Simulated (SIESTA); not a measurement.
**Energy of TiO2 along an even scaling of the cell**

System: TiO2 (9 atoms in the cell).
Method: Kohn-Sham DFT of a periodic cell, PBEsol, PseudoDojo 0.4 standard, converted to PSML, no spin polarisation (SIESTA 5.4.2).

The 7 runs differ only in the geometry, by an even scaling of the cell at fixed fractional positions. The structure derives from a Materials Project entry.

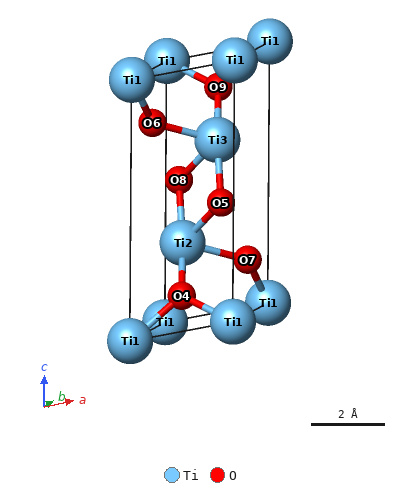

Figure 1. The structure of run 4 (ball-and-stick view of the cell of the calculation, seen slightly off an axis; atoms are numbered from 1 in the order of the input). An atom can appear more than once, as a periodic image.

### Input of run 4
```
SystemName                      TiO2
SystemLabel                     TiO2
NumberOfSpecies                 2
NumberOfAtoms                   9
%block ChemicalSpeciesLabel
  1  22 Ti
  2   8 O
%endblock ChemicalSpeciesLabel

LatticeConstant                 1.0 Ang
%block LatticeVectors
     2.9682645463     0.0000000000     0.0000000000
     0.0002080834     4.7076067549     0.0000000000
     1.4835696211     0.2423534620     7.0834647979
%endblock LatticeVectors
AtomicCoordinatesFormat         Fractional
%block AtomicCoordinatesAndAtomicSpecies
     0.0033718700     0.0003888100     0.0007031900  1  Ti
     0.3446402100     0.4802596500     0.3169598700  1  Ti
     0.6617081400     0.5204743600     0.6844963600  1  Ti
     0.4400381600     0.1854376900     0.1285388000  2  O
     0.7779263400     0.2977287500     0.4518780700  2  O
     0.1012362400     0.3089534200     0.8062432200  2  O
     0.9064972100     0.6918369900     0.1951715700  2  O
     0.2294071500     0.7030072800     0.5495147300  2  O
     0.5680256700     0.8153000600     0.8728271800  2  O
%endblock AtomicCoordinatesAndAtomicSpecies

%block kgrid.MonkhorstPack
    7   0   0  0.0
    0   4   0  0.0
    0   0   3  0.0
%endblock kgrid.MonkhorstPack
XC.Functional                   GGA
XC.Authors                      PBEsol
PAO.BasisSize                   DZP
PAO.EnergyShift                 0.003 Ry
Mesh.Cutoff                     800 Ry
OccupationFunction              FD
ElectronicTemperature           0.05 eV
MaxSCFIterations                120
SCF.MustConverge                false
SCF.Mixer.Method                Pulay
SCF.Mixer.Weight                0.25
SCF.Mixer.History               8
SCF.DM.Tolerance                5.0e-05
SCF.H.Tolerance                 1.0e-03 eV
WriteForces                     true
Charge.Mulliken                 end
%block PAO.Basis
  Ti 5
  n=3 0 2
    3.151 0.000
  n=4 0 2
    8.703 0.000
  n=3 1 2
    3.568 0.000
  n=4 1 1
    8.703
  n=3 2 2
    6.267 0.000
%endblock PAO.Basis
```

Command:
```bash
siesta TiO2.fdf > TiO2.out 2>&1
```

Run 5 differs from it as follows:
```diff
-     2.9682645463     0.0000000000     0.0000000000
-     0.0002080834     4.7076067549     0.0000000000
-     1.4835696211     0.2423534620     7.0834647979
+     2.9879225003     0.0000000000     0.0000000000
+     0.0002094615     4.7387838672     0.0000000000
+     1.4933948718     0.2439584986     7.1303765279
```

### Results, with one run withheld

| run | volume per atom (Å³) | free energy per atom, from the lowest run given (meV) | pressure (GPa) | gap on the mesh (eV) |
| --- | --- | --- | --- | --- |
| 1 | 10.338 | 33.93 | 16.65 | 2.33 |
| 2 | 10.558 | 15.18 | 10.77 | 2.27 |
| 3 | 10.778 | 4.12 | 5.45 | 2.21 |
| 4 | 10.998 | 0.00 | 0.65 | 2.16 |
| 5 | 11.218 | ? | ? | ? |
| 6 | 11.438 | 9.86 | −7.54 | 2.06 |
| 7 | 11.658 | 22.65 | −11.04 | 2.00 |

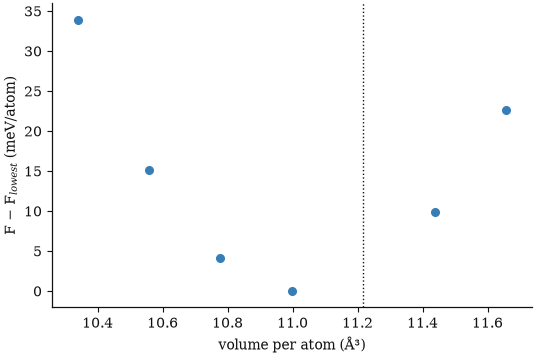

Figure 2. Free energy per atom of the runs given; the dotted line marks run 5.

What should run 5 give?

A cubic polynomial in V^(−2/3) (the Birch–Murnaghan form), fitted to the 6 runs given, misses them by at most 0.01 meV per atom. With x = V^(−2/3) − 0.20286 Å⁻², it reads F = 0.40258 + 890.31 x + 4.2708e+05 x² + 2.7782e+05 x³ (meV per atom). At run 5 it gives 2.12 meV per atom, and the run itself gives 2.12. The slope of the fit gives a pressure −dF/dV of −3.66 GPa there, and the run prints −3.66 GPa. The fit has its minimum at 11.030 Å³ per atom, where V d²F/dV² gives 224 GPa. Cell shape and fractional positions are held, so this is the stiffness under even scaling; the relaxed bulk modulus wasn't computed. The gap on the mesh goes, without turning, from 2.33 eV in run 1 to 2.00 eV in run 7; run 5 has 2.11 eV. These are gaps of this functional on this mesh, which can miss the band edges; they aren't the measured gap.

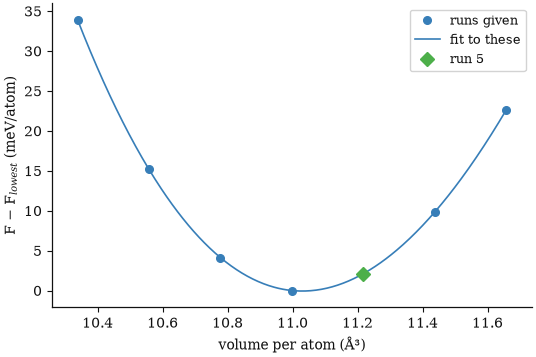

Figure 3. The fit and the withheld run.

### Some lines of the output (run 5)
```
[...]
outcell: Cell volume (Ang**3)        :    100.9598
stepf: Fermi-Dirac step function
siesta: Etot    =     -7511.551319
siesta: FreeEng =     -7511.551319
        iscf     Eharris(eV)        E_KS(eV)     FreeEng(eV)     dDmax    Ef(eV) dHmax(eV)
siesta: E_KS(eV) =            -7544.4091
siesta: E_KS - E_eggbox =     -7544.4091
siesta: Etot    =     -7544.409088
siesta: FreeEng =     -7544.409088
siesta:         Fermi =      -7.393083
siesta: Cell volume =        100.959849 Ang**3
    Orbital volume contribution        =           6.188800 eV
```

Notes: Points of doubt noted for this run: mulliken charges of long orbitals. With a small basis of atomic orbitals these values can differ much from converged plane-wave results.

Timing: 7 timed runs behind this (PBEsol single point; inputs of 9 atoms) took 2.5 to 2.8 min of wall time each (median 2.6 min), on one thread of Arm Neoverse V1. The hosts were shared with other jobs, which can slow a run.
